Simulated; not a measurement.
Geometry optimisation.

Program: an electronic-structure code.

```
crystal:
  lattice:
    - [3.7538684464, 0.0, 0.0]
    - [-1.8769342232, 3.2509454371, 0.0]
    - [0.0, 0.0, 6.0166020834]
  atoms:
    - { symbol: Sc, position: [0.0, 0.0, 0.0025797651] }
    - { symbol: Cu, position: [0.3333333333, 0.6666666667, 0.4000913427] }
    - { symbol: S, position: [0.3333333333, 0.6666666667, 0.7790073975] }
    - { symbol: S, position: [0.6666666667, 0.3333333333, 0.2611214947] }
kpoints:
  mp_grid: { grid: [12, 12, 4] }
hamiltonian:
  xc: pbesol
scf:
  occupations: { method: fermi_dirac, width: 0.02 }
relax:
  f_tol: 0.005
  cell: {}
```

Command:
```bash
dft run input.yaml --threads 2 --pin off --max-ram 2211MiB --backend cpu --events-out ev --progress --plain --runs-dir out
```

### How does the optimisation go?

The optimisation met its thresholds at geometry 6, counting the start as the first. The energy fell by about 12 meV/atom from the first step to the last. The largest force component goes from about 0.064 eV/Å at the start to 2.5 × 10⁻³ eV/Å at the end, with a peak of 0.32 eV/Å at step 2. The volume shrinks from 18.36 to 17.51 Å³ per atom (−4.6 %), overshooting to 17.45 at step 3, as the pressure goes from −4 GPa to about 0 GPa.

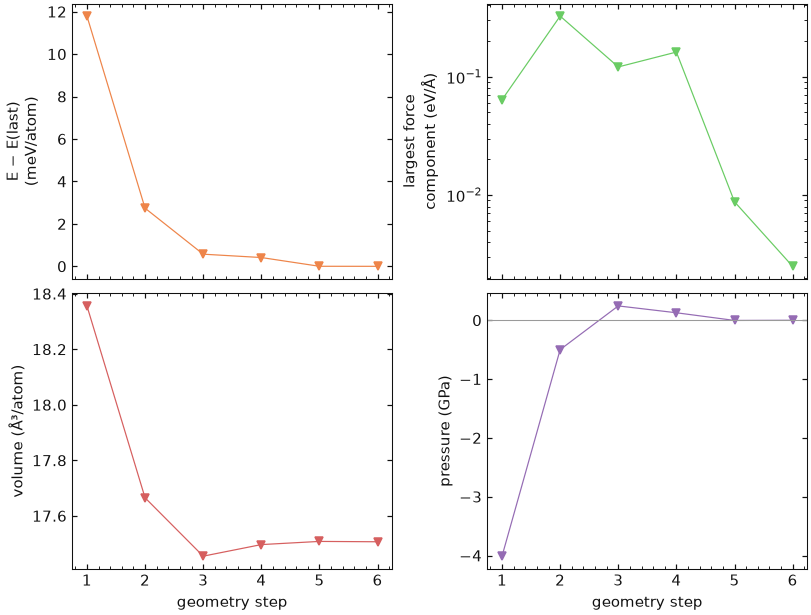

History of the run, step by step. Atoms and cell relax. A closing SCF on a freshly chosen basis isn't drawn.

The PBEsol relaxation behind this (4 atoms in its input) needed 20 s (wall time) on 2 threads (processor not recorded). The program was a development build.
